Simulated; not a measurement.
# CuTe2: one candidate structure

Where does CuTe2 go from the start given, structure listed in a database for this formula (Pa-3, No. 205)?

Computed with an electronic-structure code (DFT PBE, scalar-relativistic, plane waves, PAW, unless a step's input says otherwise).

### Step 1. Starting point

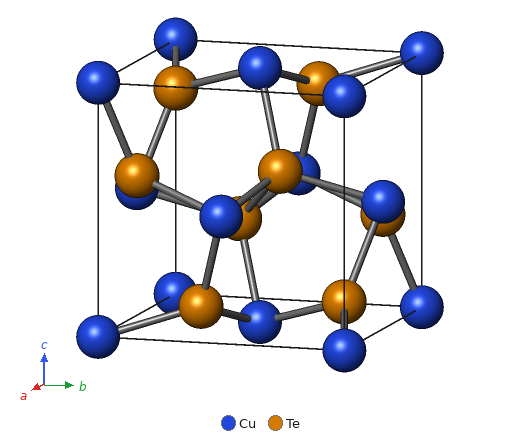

The starting structure, seen slightly off an axis (copper blue, tellurium orange). Atoms on the faces are drawn again on the opposite ones.

Coordinates:

```
CELL_PARAMETERS angstrom
6.63828 0.00000 0.00000
0.00000 6.63828 0.00000
0.00000 0.00000 6.63828
ATOMIC_POSITIONS crystal
Cu 0.50000 0.50000 0.00000
Cu 0.50000 0.00000 0.50000
Cu 0.00000 0.50000 0.50000
Cu 0.00000 0.00000 0.00000
Te 0.12029 0.87971 0.37971
Te 0.87971 0.37971 0.12029
Te 0.37971 0.12029 0.87971
Te 0.62029 0.62029 0.62029
Te 0.87971 0.12029 0.62029
Te 0.12029 0.62029 0.87971
Te 0.62029 0.87971 0.12029
Te 0.37971 0.37971 0.37971
```

### Step 2. Probe: one point at the start

input.yaml reads:

```yaml
crystal:
  lattice:
    - [6.63827544, 0.0, 0.0]
    - [0.0, 6.63827544, 0.0]
    - [0.0, 0.0, 6.63827544]
  atoms:
    - { symbol: Cu, position: [0.5, 0.5, 0.0] }
    - { symbol: Cu, position: [0.5, 0.0, 0.5] }
    - { symbol: Cu, position: [0.0, 0.5, 0.5] }
    - { symbol: Cu, position: [0.0, 0.0, 0.0] }
    - { symbol: Te, position: [0.12029356, 0.87970644, 0.37970644] }
    - { symbol: Te, position: [0.87970644, 0.37970644, 0.12029356] }
    - { symbol: Te, position: [0.37970644, 0.12029356, 0.87970644] }
    - { symbol: Te, position: [0.62029356, 0.62029356, 0.62029356] }
    - { symbol: Te, position: [0.87970644, 0.12029356, 0.62029356] }
    - { symbol: Te, position: [0.12029356, 0.62029356, 0.87970644] }
    - { symbol: Te, position: [0.62029356, 0.87970644, 0.12029356] }
    - { symbol: Te, position: [0.37970644, 0.37970644, 0.37970644] }
basis:
  ecutwfc: 420
kpoints:
  mp_grid: { grid: [4, 4, 4] }
hamiltonian:
  xc: pbe
scf:
  occupations: { method: gaussian, width: 0.1 }
  lower_state_search: "off"
output:
  forces: true
  stress: true
  eigenvalues: true
```

Run with:

```bash
dft run input.yaml --threads 1 --pin off --max-ram 2560MiB --backend cpu --events-out ev --progress --plain --runs-dir out
```

Standard output (excerpt; [...] marks lines left out):

```text
[...]
SCF converged after 8 iterations
Free energy (F): -82340.267813 eV
[...]
E sigma→0 (E₀):  -82340.252684 eV
Entropy (-TS):   -0.030258 eV (-2.522 meV/atom)
Fermi energy:    11.222060 eV
[...]
--- Forces (eV/Å), atoms counted from 1 ---
  atom   1  Cu     0.00000000    -0.00000000     0.00000000
  atom   2  Cu     0.00000000    -0.00000000     0.00000000
  atom   3  Cu     0.00000000    -0.00000000    -0.00000000
  atom   4  Cu     0.00000000    -0.00000000    -0.00000000
  atom   5  Te     0.17923237    -0.17923237    -0.17923237
  atom   6  Te    -0.17923237    -0.17923237     0.17923237
  atom   7  Te    -0.17923237     0.17923237    -0.17923237
  atom   8  Te     0.17923237     0.17923237     0.17923237
[...]
--- Stress (GPa, compression-positive) ---
        0.983669       0.000000       0.000000
        0.000000       0.983669       0.000000
        0.000000       0.000000       0.983669
  P = ⅓ Tr σ = 0.9837 GPa (9.837 kbar)
--- Band table (eV; the first three rows and the last of 11) ---
[...]
```

Run time: 52 s. Hardware: 1 thread of Intel Xeon at 2.50GHz (Skylake/Cascade Lake), shared host; peak memory 0.72 GiB.

Read-out: pressure 1.0 GPa, largest force 0.31 eV/Å, gap on this mesh none (metal). The gap decides the next run's mesh: 6×6×6 points.

### Step 3. Relaxing cell and atoms

Changes to input.yaml since step 2:

```diff
@@ -21,3 +21,3 @@
 kpoints:
-  mp_grid: { grid: [4, 4, 4] }
+  mp_grid: { grid: [6, 6, 6] }
 hamiltonian:
@@ -26,3 +26,2 @@
   occupations: { method: gaussian, width: 0.1 }
-  lower_state_search: "off"
 output:
@@ -31 +30,6 @@
   eigenvalues: true
+relax:
+  adjacent_minimum: "off"
+  f_tol: 0.01
+  max_steps: 80
+  cell: { stress_tol: 0.05 }
```

Run with:

```bash
dft run input.yaml --threads 1 --pin off --max-ram 2560MiB --backend cpu --events-out ev --progress --plain --runs-dir out
```

Standard output:

```text
Warning: RAYON_NUM_THREADS=1 ignored (pool sized by the plan → 1); use --threads N
Engine: dft, x86_64-unknown-linux-gnu
Pseudopotentials: kind: paw
Pseudopotential: Cu, paw, valence charge 19, recommended cutoff 420 eV (normal), Cu.paw
Pseudopotential: Te, paw, valence charge 16, recommended cutoff 420 eV (normal), Te.paw
Functional definition: PBE
  parameter kappa = 0.804
  parameter beta = 0.06672455060314922
  exchange = pbe_x(kappa = kappa, mu = beta*pi^2/3)
  correlation = pbe_c(beta = beta)
Crystal: 12 atoms, lattice volume = 292.527 Å³
Basis set: ecut = 420 eV, 5743 PW (Γ), exchange–correlation on 90×90×90 points (8 copies of the dense FFT grid, shifted against one another)
Bands: 123, of which v1, the nominal top of the filled ones, is band 102 counted from 1 (101 counted from 0)
Symmetry: 24 space group operations
Space group: Pa-3 (ITA 205), of the structure as read, at distance tolerance 6.6e-5 Å
k-points: 24 of 216
Non-local potential: Cu, projectors of the file, l = 0: 3, l = 1: 2, l = 2: 3, l = 3: 1
Non-local potential: Te, projectors of the file, l = 0: 2, l = 1: 2, l = 2: 2, l = 3: 2
PAW form: soft (Blöchl's): semilocal exchange-correlation on the pseudo side does not see the compensation charge
PAW one-centre angular grid: Cu, 590 points (default); XC on 64 Gauss nodes
PAW one-centre angular grid: Te, 590 points (default); XC on 64 Gauss nodes
Initial density: superposition of atomic densities (neutral atoms: chi_scale 0, normalization atom), corrected by the library's trained network
Initial wavefunctions: pseudopotential atomic-orbital guess
Functional: x = pbe(κ = 0.804, μ = 0.2195149727645171), c = pbe(β = 0.06672455060314922)
SCF iter   1: F=—  HF=-82340.286883 eV  |F-HF|=—  |Δ(HF+E_count)|=         —  Δρ=1.66e-3  dr2=7.68e-3  ethr=1.77e-3  ⟨swp⟩=6.1  Hψ=11055  notcnv=0  defer=168
preconditioner: auto → Kerker (q_TF=auto, 2.569 Å⁻¹)  [metal: Δε(μ)=0.049 eV  Ē_g=8.508 eV  σ=0.100 eV  W_gap=0.27  n_scr=80 (ndim 8)  ℏωp=20.8 eV  f_vac=0.000  D(μ)=6.66/eV (n_scr^D=32)]
SCF iter   2: F=—  HF=-82340.285203 eV  |F-HF|=—  |Δ(HF+E_count)|=   1.68e-3  Δρ=1.09e-3  dr2=4.01e-3  ethr=3.76e-6  ⟨swp⟩=2.2  Hψ=5439  notcnv=0  defer=183
SCF iter   3: F=—  HF=-82340.284623 eV  |F-HF|=—  |Δ(HF+E_count)|=   5.80e-4  Δρ=2.77e-4  dr2=2.22e-4  ethr=1.97e-6  ⟨swp⟩=2.0  Hψ=3708  notcnv=0  defer=183
SCF iter   4: F=—  HF=-82340.284613 eV  |F-HF|=—  |Δ(HF+E_count)|=   1.05e-5  Δρ=1.61e-4  dr2=1.05e-4  ethr=1.09e-7  ⟨swp⟩=2.0  Hψ=4958  notcnv=0  defer=183
SCF iter   5: F=—  HF=-82340.284617 eV  |F-HF|=—  |Δ(HF+E_count)|=   4.50e-6  Δρ=1.14e-4  dr2=2.74e-5  ethr=5.13e-8  ⟨swp⟩=2.0  Hψ=3346  notcnv=0  defer=183
SCF iter   6: F=—  HF=-82340.284606 eV  |F-HF|=—  |Δ(HF+E_count)|=   1.17e-5  Δρ=4.86e-5  dr2=6.57e-6  ethr=1.34e-8  ⟨swp⟩=2.2  Hψ=4671  notcnv=0  defer=183
SCF iter   7: F=—  HF=-82340.284605 eV  |F-HF|=—  |Δ(HF+E_count)|=   3.97e-7  Δρ=1.60e-5  dr2=7.80e-7  ethr=3.22e-9  ⟨swp⟩=3.0  Hψ=4891  notcnv=0  defer=183
SCF iter   8: F=-82340.284605 eV  HF=-82340.284605 eV  |F-HF|=1.71e-8  |Δ(HF+E_count)|=   2.01e-8  Δρ=3.76e-6  dr2=6.84e-8  ethr=4.90e-11  ⟨swp⟩=10.1  Hψ=15397  notcnv=0
SCF 1 converged in 8 iterations: F = -82340.284605 eV  dr2 = 6.84e-8
relax step   1: F+E_penalty+E_count = -82340.28460511 eV  Δ(F+E_penalty+E_count) = +0.000e0 eV  max|allowed force component| = 1.661e-1 eV/Å  Δτ_max = 0.0000 Å  P = +0.893 GPa  Ω = 292.527 Å³  (8 SCF iters, dr2 threshold 1.00e-7 eV, accepted)
[... 13 lines left out ...]
relax step   2: F+E_penalty+E_count = -82340.24912275 eV  Δ(F+E_penalty+E_count) = +3.548e-2 eV  max|allowed force component| = 1.669e-1 eV/Å  Δτ_max = 0.0615 Å  P = -1.506 GPa  Ω = 299.079 Å³  energy of the carried Pulay correction = -1.757e-3 eV  (7 SCF iters, dr2 threshold 1.20e-6 eV, rejected (line search))
[... 14 lines left out ...]
relax step   3: F+E_penalty+E_count = -82340.31737079 eV  Δ(F+E_penalty+E_count) = -3.277e-2 eV  max|allowed force component| = 1.939e-2 eV/Å  Δτ_max = 0.0304 Å  P = -0.125 GPa  Ω = 294.422 Å³  energy of the carried Pulay correction = -5.121e-4 eV  (10 SCF iters, accepted)
[... 11 lines left out ...]
relax step   4: F+E_penalty+E_count = -82340.31804408 eV  Δ(F+E_penalty+E_count) = -6.733e-4 eV  max|allowed force component| = 2.019e-3 eV/Å  Δτ_max = 0.0039 Å  P = +0.008 GPa  Ω = 294.118 Å³  energy of the carried Pulay correction = -4.302e-4 eV  (6 SCF iters, dr2 threshold 3.91e-8 eV, accepted)
[... 10 lines left out ...]
relax step   5: F+E_penalty+E_count = -82340.31846675 eV  Δ(F+E_penalty+E_count) = -4.227e-4 eV  max|allowed force component| = 2.009e-3 eV/Å  Δτ_max = 0.0000 Å  P = +0.007 GPa  Ω = 294.118 Å³  stress off target by 7.14e-3 GPa  SCF on the basis re-selected at this cell (its energy is not comparable with the rows above)  (6 SCF iters)
basis re-selected at this cell: Δ(F+E_penalty+E_count) = -4.227e-4 eV, ΔP = -0.001 GPa vs the last step (what re-selecting the basis moved, of the pressure what is left beyond the Pulay correction that the steps carried, after the strain that the cell walked since its last selection, with what the two solves' SCF thresholds leave and, on support functions, any second-order correction that the steps lacked; it is no measure of the basis error at this ecutwfc). This SCF's stress stands 7.14e-3 GPa from its target on what of the cell is left free (relax.cell.stress_tol is 5.00e-2 GPa) and its largest allowed force component is 2.01e-3 eV/Å (relax.f_tol is 1.00e-2 eV/Å): within both
SCF converged after 6 iterations
Free energy (F): -82340.318467 eV
Harris-Foulkes:  -82340.318467 eV  (|F-HF|=1.31e-10)
Internal energy: -82340.287485 eV  (E = F + TS)
E sigma→0 (E₀):  -82340.302976 eV
Entropy (-TS):   -0.030982 eV (-2.582 meV/atom)
Fermi energy:    11.152308 eV
--- Per-component energies (eV) ---
  E_band       = -3682.960711
  E_kinetic    = 2639.170323
  E_local      = -29914.264839  (includes V_loc(G=0)·N_el)
  E_nonlocal   = -903.276876
  E_hartree    = 15331.545433
  E_xc         = -1347.642020
  E_vxc        = -1288.944100  (∫ρ·V_xc dr)
  E_paw        = -43967.447228  (= ΣΔE_a)
  E_vpaw       = -4878.735804  (= ΣTr[D̂ρ^β])
  E_aug_tail   = -0.000424  (compensation charges beyond the density's cutoff)
  E_ewald      = -24178.371854
  E_smearing   = -0.030982  (= −TS)
  E_closure    = 0.000000  (closes the sum)
  Σ components = -82340.318467   (vs F -82340.318467, Δ=0.00e0)
--- Forces (eV/Å), atoms counted from 1 ---
  atom   1  Cu     0.00000000    -0.00000000    -0.00000000
  atom   2  Cu    -0.00000000     0.00000000     0.00000000
  atom   3  Cu    -0.00000000    -0.00000000     0.00000000
  atom   4  Cu    -0.00000000     0.00000000    -0.00000000
  atom   5  Te     0.00200860    -0.00200860    -0.00200860
  atom   6  Te    -0.00200860    -0.00200860     0.00200860
  atom   7  Te    -0.00200860     0.00200860    -0.00200860
  atom   8  Te     0.00200860     0.00200860     0.00200860
  atom   9  Te    -0.00200860     0.00200860     0.00200860
  atom  10  Te     0.00200860     0.00200860    -0.00200860
  atom  11  Te     0.00200860    -0.00200860     0.00200860
  atom  12  Te    -0.00200860    -0.00200860    -0.00200860
  max |Σ_I F_I| component: 3.47e-18 eV/Å
--- Stress (GPa, compression-positive) ---
        0.007139      -0.000000       0.000000
       -0.000000       0.007139       0.000000
        0.000000       0.000000       0.007139
  P = ⅓ Tr σ = 0.0071 GPa (0.071 kbar)
--- Band table (eV; the first three rows and the last of 24) ---
  k-point 0: bands = ["-101.4324", "-101.4324", "-101.4324", "-101.4324", "-58.8155", "-58.8155", "-58.8155", "-58.8155", "-58.8155", "-58.8155", "-58.8155", "-58.8155", "-58.8134", "-58.8134", "-58.8134", "-58.8134", "-26.1485", "-26.1485", "-26.1485", "-26.1459", "-26.0686", "-26.0686", "-26.0686", "-26.0650", "-26.0650", "-26.0636", "-26.0636", "-26.0636", "-26.0363", "-26.0333", "-26.0333", "-26.0330", "-26.0330", "-26.0330", "-26.0322", "-26.0322", "-26.0322", "-26.0309", "-26.0309", "-26.0309", "-25.9449", "-25.9449", "-25.9449", "-25.9429", "-25.9429", "-25.9429", "-25.9417", "-25.9417", "-25.9417", "-25.9408", "-25.9408", "-25.9394", "-25.9394", "-25.9381", "-25.9381", "-25.9381", "-2.3067", "-0.6993", "-0.6993", "-0.6993", "0.4589", "0.4589", "0.4589", "1.3908", "6.1145", "6.1145", "6.1145", "6.6022", "6.6022", "6.6022", "6.6257", "6.6257", "6.6257", "7.2719", "7.2719", "7.6554", "7.6554", "7.6554", "7.7311", "7.7311", "7.8270", "8.3516", "8.3516", "8.3516", "8.4132", "8.4132", "8.4412", "8.4412", "8.4412", "8.5226", "8.5463", "8.5463", "8.5463", "9.2150", "9.2150", "9.2150", "9.3596", "9.3596", "9.3596", "11.2925", "11.3761", "11.3761", "11.3761", "12.2740", "12.2740", "13.4289", "13.4289", "13.4289", "13.9086", "15.8130", "15.8130", "15.8130", "16.5522", "16.5522", "16.5522", "17.2803", "17.4260", "17.4260", "17.4260", "17.8795", "17.8795", "17.8795", "18.1903"]
[... 3 lines left out ...]
--- Relaxed structure (4 steps of the walk, 3 accepted, 1 SCFs on fresh bases) ---
  F+E_penalty+E_count = -82340.31846675 eV   max|allowed force component| = 2.009e-3 eV/Å   (the final SCF, on the basis selected at the relaxed cell)
  cell:  # Å, volume = 294.1179 Å³
    - [6.6502887217716244, -7.623472696532808e-34, 0.0]
    - [-8.907425992790964e-34, 6.6502887217716244, 0.0]
    - [0.0, 0.0, 6.6502887217716244]
  atoms:
    - { symbol: Cu, position: [0.5, 0.5, -4.3553567781674915e-20] }
    - { symbol: Cu, position: [0.5, 8.166293959064045e-20, 0.5] }
    - { symbol: Cu, position: [-8.71071355633497e-20, 0.5, 0.5] }
    - { symbol: Cu, position: [-8.710713556334967e-20, 8.166293959064044e-20, -4.355356778167489e-20] }
    - { symbol: Te, position: [0.12259157384298212, 0.8774084261570179, 0.37740842615701786] }
    - { symbol: Te, position: [0.8774084261570179, 0.37740842615701786, 0.12259157384298212] }
    - { symbol: Te, position: [0.37740842615701786, 0.12259157384298212, 0.8774084261570179] }
    - { symbol: Te, position: [0.6225915738429821, 0.6225915738429821, 0.6225915738429821] }
    - { symbol: Te, position: [0.8774084261570179, 0.12259157384298212, 0.6225915738429821] }
    - { symbol: Te, position: [0.12259157384298212, 0.6225915738429821, 0.8774084261570179] }
    - { symbol: Te, position: [0.6225915738429821, 0.8774084261570179, 0.12259157384298212] }
    - { symbol: Te, position: [0.37740842615701786, 0.37740842615701786, 0.37740842615701786] }
```

Run time: 9.4 min. Hardware: 1 thread of Intel Xeon at 2.50GHz (Skylake/Cascade Lake), shared host; peak memory 0.94 GiB.

Step by step:

```csv
step,E - E(step 1) (eV/cell),largest force component (eV/Å),pressure (GPa),volume (Å³)
1,0.0000,0.1661,0.89,292.53
2,0.0355,0.1669,-1.51,299.08
3,-0.0328,0.0194,-0.13,294.42
4,-0.0334,0.0020,0.01,294.12
5,-0.0339,0.0020,0.01,294.12
```

Step 1 is the start. Step 5 repeats the geometry before it on a plane-wave basis chosen anew for that cell, so its energy need not be comparable with the rows above. Step 2 was tried and not accepted.

|  | before | after | change |
| --- | --- | --- | --- |
| a (Å) | 6.638 | 6.650 | +0.2 % |
| b (Å) | 6.638 | 6.650 | +0.2 % |
| c (Å) | 6.638 | 6.650 | +0.2 % |
| volume (Å³/atom) | 24.38 | 24.51 | +0.5 % |
| shortest distance (Å) | 2.762 | 2.762 | 0.0 % |
| space group (0.01 Å) | Pa-3 | Pa-3 | same |

The run keeps the 24 symmetry operations of the start, so it could not have lowered the symmetry.

### Step 4. Changing settings: n_extra_bands 2

input.yaml reads:

```yaml
crystal:
  lattice:
    - [6.6502887218, 0.0, 0.0]
    - [0.0, 6.6502887218, 0.0]
    - [0.0, 0.0, 6.6502887218]
  atoms:
    - { symbol: Cu, position: [0.5, 0.5, 0.0] }
    - { symbol: Cu, position: [0.5, 0.0, 0.5] }
    - { symbol: Cu, position: [0.0, 0.5, 0.5] }
    - { symbol: Cu, position: [0.0, 0.0, 0.0] }
    - { symbol: Te, position: [0.1225915738, 0.8774084262, 0.3774084262] }
    - { symbol: Te, position: [0.8774084262, 0.3774084262, 0.1225915738] }
    - { symbol: Te, position: [0.3774084262, 0.1225915738, 0.8774084262] }
    - { symbol: Te, position: [0.6225915738, 0.6225915738, 0.6225915738] }
    - { symbol: Te, position: [0.8774084262, 0.1225915738, 0.6225915738] }
    - { symbol: Te, position: [0.1225915738, 0.6225915738, 0.8774084262] }
    - { symbol: Te, position: [0.6225915738, 0.8774084262, 0.1225915738] }
    - { symbol: Te, position: [0.3774084262, 0.3774084262, 0.3774084262] }
basis:
  ecutwfc: 420
kpoints:
  mp_grid: { grid: [6, 6, 6] }
hamiltonian:
  xc: pbe
scf:
  occupations: { method: gaussian, width: 0.1 }
  n_extra_bands: 2
output:
  forces: true
  eigenvalues: true
  stress: true
```

Run with:

```bash
dft run input.yaml --threads 1 --pin off --max-ram 2560MiB --backend cpu --events-out ev --progress --plain --runs-dir out
```

Standard output (excerpt; [...] marks lines left out):

```text
Warning: RAYON_NUM_THREADS=1 ignored (pool sized by the plan → 1); use --threads N
scf.n_extra_bands = 2 over 102 filled bands (N_el = 204.0): the run solves 104 bands
[...]
Pseudopotentials: kind: paw
Pseudopotential: Cu, paw, valence charge 19, recommended cutoff 420 eV (normal), Cu.paw
Pseudopotential: Te, paw, valence charge 16, recommended cutoff 420 eV (normal), Te.paw
Functional definition: PBE
[...]
Crystal: 12 atoms, lattice volume = 294.118 Å³
Basis set: ecut = 420 eV, 5743 PW (Γ), exchange–correlation on 90×90×90 points (8 copies of the dense FFT grid, shifted against one another)
Bands: 104, of which v1, the nominal top of the filled ones, is band 102 counted from 1 (101 counted from 0)
Symmetry: 24 space group operations
Space group: Pa-3 (ITA 205), of the structure as read, at distance tolerance 6.7e-5 Å
k-points: 24 of 216
[...]
SCF converged after 8 iterations
Free energy (F): -82340.318467 eV
[...]
E sigma→0 (E₀):  -82340.302976 eV
Entropy (-TS):   -0.030982 eV (-2.582 meV/atom)
Fermi energy:    11.152341 eV
[...]
--- Forces (eV/Å), atoms counted from 1 ---
  atom   1  Cu     0.00000000    -0.00000000     0.00000000
  atom   2  Cu     0.00000000    -0.00000000    -0.00000000
  atom   3  Cu     0.00000000    -0.00000000     0.00000000
  atom   4  Cu     0.00000000    -0.00000000     0.00000000
  atom   5  Te     0.00201267    -0.00201267    -0.00201267
  atom   6  Te    -0.00201267    -0.00201267     0.00201267
  atom   7  Te    -0.00201267     0.00201267    -0.00201267
  atom   8  Te     0.00201267     0.00201267     0.00201267
[...]
--- Stress (GPa, compression-positive) ---
        0.007040       0.000000       0.000000
        0.000000       0.007040       0.000000
        0.000000       0.000000       0.007040
  P = ⅓ Tr σ = 0.0070 GPa (0.070 kbar)
--- Band table (eV; the first three rows and the last of 24) ---
[...]
```

It took 1.7 min on 1 thread of Intel Xeon at 2.50GHz (Skylake/Cascade Lake), shared host; peak memory 0.88 GiB.

| run | ending | energy change | pressure (GPa) | gap (eV) | force (eV/Å) | cycles | time |
| --- | --- | --- | --- | --- | --- | --- | --- |
| step 3 | converged | 0 | 0.0 | 0.00 | 0.00 | - | 9.4 min |
| variant | converged | 0.0 meV/atom | 0.0 | 0.00 | 0.00 | 8 | 1.7 min |

With the changed band count the energy agrees within 0.5 meV/atom.

### Step 5. Results

Formation energies count from the elements, computed with the same settings in runs not shown here.

| quantity | value |
| --- | --- |
| cell | a = 6.650 Å, b = 6.650 Å, c = 6.650 Å, α = 90.00°, β = 90.00°, γ = 90.00° |
| space group | Pa-3 (No. 205) |
| volume | 24.51 Å³/atom |
| gap on the mesh | none (metal) |
| formation energy from the elements | +0.005 eV/atom |

What this shows: The space group stayed Pa-3, and from the first guess the volume went from 24.38 to 24.51 Å³/atom. Its formation energy is near zero. Spin-orbit coupling is left out for Te.
